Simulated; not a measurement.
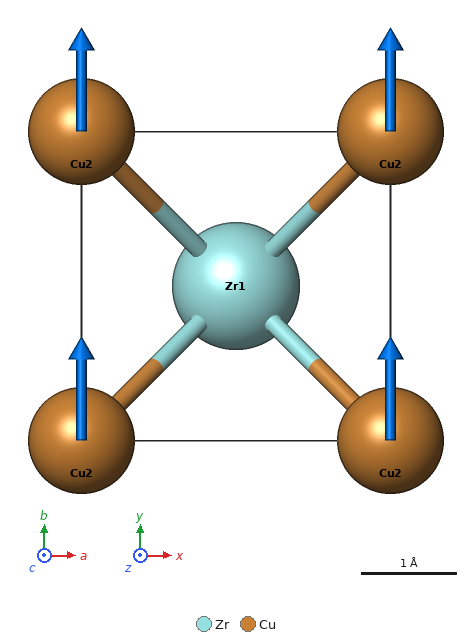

A scan of crystalline ZrCu (Pm-3m): the whole Cu sublattice is shifted rigidly, along Cartesian [0 1 0], all else fixed. The picture shows the reference cell. The blue arrows give the direction of positive displacement. The picture is a ball-and-stick view of the cell of the calculation, seen along the c axis.

These are results of an electronic-structure code, DFT PBEsol, scalar-relativistic, plane waves, PAW, not measurements. (plane-wave cutoff 420 eV; k-point mesh 14 × 14 × 14; occupations gaussian; smearing width 0.15 eV; no spin polarisation). Energies (free energies at the smearing named) are counted from the cell as listed in its source, which wasn't relaxed.

```xyz
2
Lattice="3.2527 0.0000 0.0000 0.0000 3.2527 0.0000 0.0000 0.0000 3.2527" Properties=species:S:1:pos:R:3 pbc="T T T"
Zr    1.6263    1.6263    1.6263
Cu    0.0000    0.0000    0.0000
```

What energies does the calculation give (the displacement: −0.3000, −0.2250, −0.1500, −0.0750, 0.0000, 0.0750, 0.1125, 0.1500, 0.1875, 0.2250, 0.2625, 0.3000 Å)?

Answer.
| displacement (Å) | ΔE (meV/cell) |
| --- | --- |
| −0.3000 | 139.8 |
| −0.2250 | 77.7 |
| −0.1500 | 34.5 |
| −0.0750 | 8.7 |
| 0.0000 | 0.0 |
| 0.0750 | 8.7 |
| 0.1125 | 19.5 |
| 0.1500 | 34.5 |
| 0.1875 | 53.9 |
| 0.2250 | 77.7 |
| 0.2625 | 106.2 |
| 0.3000 | 139.8 |

Points that are alike by symmetry were computed once.

The lowest computed point lies at the displacement 0.00 Å (0.0 meV/cell). The end points stand at 139.8 meV/cell (−0.30 Å) and 139.8 meV/cell (0.30 Å). A fit over the points gives a curvature at zero of about 3.1 eV/Å² per cell. The well is symmetric. At the highest point the shortest interatomic distance is 2.65 Å, against 2.82 Å in the reference. The distortion takes the space group from Pm-3m to P4mm.

Time and hardware: 8 of the runs behind this (PBEsol single point; inputs of 2 atoms) needed 3.9 to 15 s of wall time each (median 15 s), on one thread (processor not recorded). The program was a development build.
